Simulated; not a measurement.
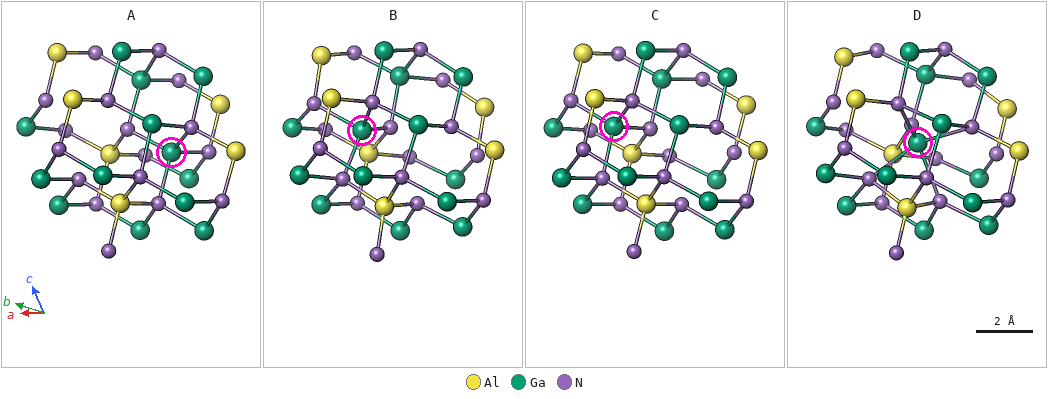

4 geometries from a converged minimum-energy path of a defect cell of composition Al2Ga5N8 (cell charge −3) with a Ga vacancy (15 atoms in the cell), shuffled. A ball-and-stick model of the atoms within 4.6 Å of the middle of the path, seen from a free direction. The moving atom is ringed, with any periodic copies. Bonds to atoms that aren't drawn are left out.

All numbers below come from DFT PBE, scalar-relativistic, plane waves, PAW. Run with plane-wave cutoff 420 eV; k-point mesh 4 × 4 × 4; Gaussian smearing 0.05 eV; 5 movable images; climbing image; force threshold 0.05 eV/Å; iteration limit 60.

**Which frame is the top of the path?**

D. In order along the path, whose images run from 0 to 6: C (image 0, 0.00 eV), B (image 1, +0.41 eV), D (image 3, +2.06 eV), A (image 6, 0.00 eV). It is a vacancy jump: a nearby atom moves into the empty site and leaves its own site empty. A Ga atom travels furthest, 3.19 Å from end to end, along −b, on a path that bends up to 0.38 Å away from the straight line. At the highest image its nearest neighbour (N) is 1.87 Å away, against 1.91 Å at the start, and the surrounding atoms stand up to 0.40 Å off the mean of their end positions.

Limits of the set-up: the periodic images lie only 6.4 Å apart, so the values are limited by the cell's size; the cell is charged, on a uniform background, and energies carry no finite-size correction.

Cost: 23 min on 4 threads of Arm Neoverse N1, with other jobs on the host, peak memory 2.4 GiB.
